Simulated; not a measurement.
# A point defect in AlIn2N3: what the electrons do

Supercell: a = 8.10 Å, b = 8.10 Å, c = 11.65 Å, α = 103.86°, β = 108.81°, γ = 101.02°.

All numbers below come from DFT PBE, scalar-relativistic, plane waves, PAW.

Core electrons are frozen (PAW), so the maps are meaningful between the atoms, not at the nuclei.

Part 1: The defect

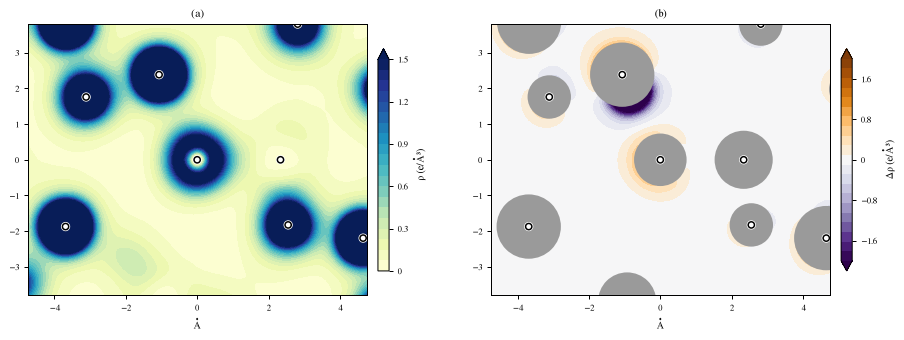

A point defect in AlIn2N3, in a 48-site supercell (relaxed): (a) valence pseudo-density and (b) its difference from the perfect crystal, on a plane through the defect site (centre) and two of its neighbours; periodic copies of the defect may show near the edges. Circles mark nuclei; grey discs cover the cores in (b).

Host space group Cmc2_1; k mesh 2×2×2, Gaussian smearing of 0.05 eV; spin-polarised. The host cell comes from a database of computed structures, not from a measurement. Periodic copies of the defect are only 8.1 Å apart, so its states may overlap. The defect started at one place with small seeded moments; other sites and spin states weren't tried.

Which defect is it: Cl on a nitrogen site, interstitial Li or an aluminium vacancy?

Cl on a nitrogen site: the site holds an atom whose density differs from that of its host twins. Counted by group (filled d shells left out), the cell holds 2 valence electrons more than the perfect one, and no moment.

Part 2: States near the Fermi level

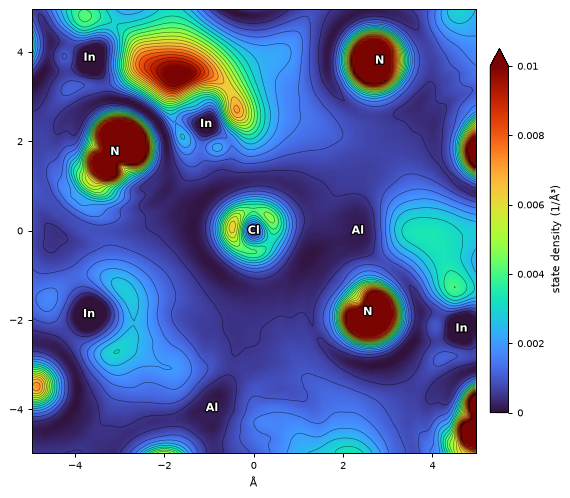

*Cl on a nitrogen site in AlIn2N3 (48-site supercell, relaxed). Density of the Kohn–Sham states between −0.25 and +0.25 eV from the Fermi level, scaled to one electron: a map on a plane through the defect site (centre) and two of its neighbours; periodic copies of the defect may show near the edges.*

Is this a localised defect state, and where does it sit?

The summed density of these states is spread over much of the cell: about 10 % lies on the five atoms within 2.7 Å of the site, out of 48. Shares are sums over atomic cells sized by the Bader volumes. Projected on a minimal set of atomic orbitals, a measure other than the cells, its character is N 2p (35 %), N 2s (20 %) and In 5s (20 %). The window holds 2.5 one-electron states a cell. The perfect supercell's gap on this k mesh is 0.9 eV (semilocal functionals narrow gaps, and a coarse mesh can miss the band edges). The defect cell has no gap at its Fermi level, and these states belong to a host band.

Part 3: Changing the charge

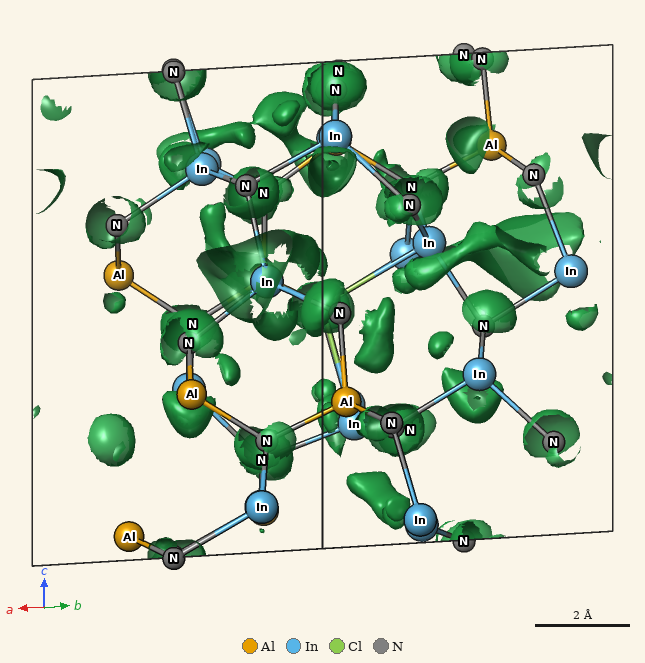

Cl on a nitrogen site in AlIn2N3 (48-site supercell, charge +1 at the neutral defect's positions). Change of density from the neutral defect, for each electron removed, positive where density is lost: green surfaces at +0.003, none at −0.003 1/Å³, in the supercell (defect at the centre) seen along [110] (the regions close to the nuclei are left out). Cores are masked to 0.8 Å (Al), 0.9 Å (In), 0.7 Å (Cl) and 0.6 Å (N).

Host space group Cmc2_1; k mesh 2×2×2, Gaussian smearing of 0.05 eV; spin-polarised; the charge is compensated by a uniform background, with no correction for the cell's size. The host cell comes from a database of computed structures, not from a measurement. Periodic copies of the defect are only 8.1 Å apart, so its states may overlap. The defect started at one place with small seeded moments; other sites and spin states weren't tried.

Does the defect hold the charge?

The map is the change of the whole density, so it holds the host's screening as well as the carrier: under 10 % of it stands above the even share that like atoms far from the site hold, and about 10 % lies on the five atoms within 2.7 Å of the site, out of 48.
Shares are sums over atomic cells sized by the Bader volumes.
Neither charge state keeps a moment in this calculation; in the one with an odd electron count both spins share partly filled bands, which isn't shown to be the ground state.
The charged cell has no gap at its Fermi level and the moment changes by less than the charge: the charge is exchanged largely with partly filled bands or levels, so in this small cell it isn't a clean charge state of the defect, whatever the isolated defect does.
The neutral cell has no gap at its Fermi level: its highest electrons sit in a partly filled band, so moments needn't be whole; PBE's narrow gaps, its spreading of carriers and the small cell can add to this.

Run times: 6.7 min (neutral defect), 29 s (perfect supercell), 6.7 min (state densities) and 6.8 min (charged defect), on 4 threads of Arm Neoverse N1, on a shared host.
